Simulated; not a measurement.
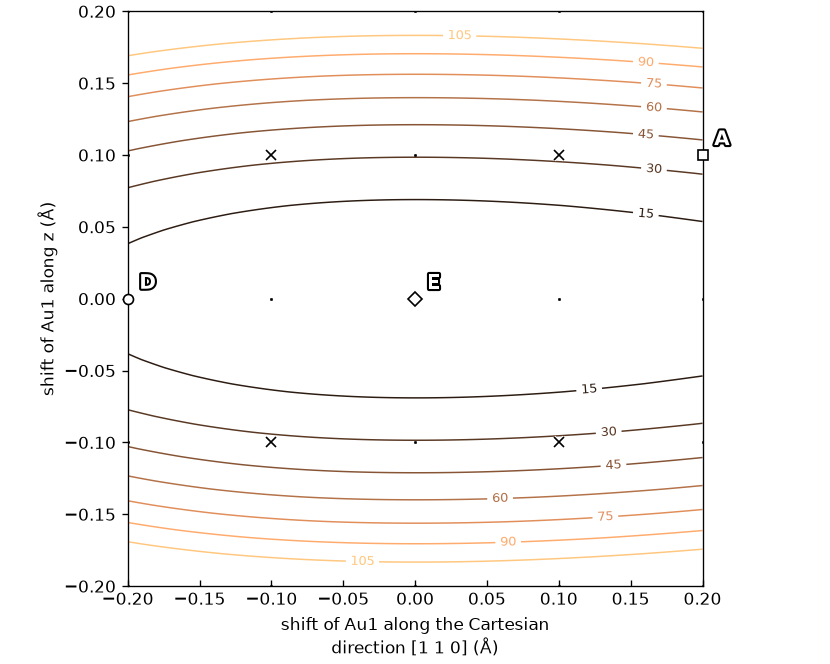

Au (P6_3/mmc, No. 194; 2 atoms in the cell). Atom Au1 is moved over a plane while all other atoms and the cell stay fixed (its periodic images move with it) (x along [1 0 0], y along [1 2 0], z along [0 0 1] of the conventional cell). Coordinates scanned: (1) shift of Au1 along the Cartesian direction [1 1 0]; (2) shift of Au1 along z. The grid has 5 × 5 points; 13 points were computed and 8 follow by symmetry. At 4 points there is no value. Points are written as (first, second). Energies: meV per cell, counted from the lowest grid point. The reference cell is the one listed in the database, not relaxed at this level. Theory: DFT r2SCAN, scalar-relativistic, plane waves, PAW. Settings: cutoff 500 eV, k-mesh 18×18×10 in the order of the run's cell vectors, gaussian smearing 0.15 eV, no spin polarisation.

Drawn: contour lines labelled in meV (none above 105), crosses at grid points without a value, dots at the grid points, lettered points. Between grid points the surface is interpolated.

Question: Rank the lettered points by energy, lowest first.

Answer: E (0 meV), D (10 meV), A (38 meV).
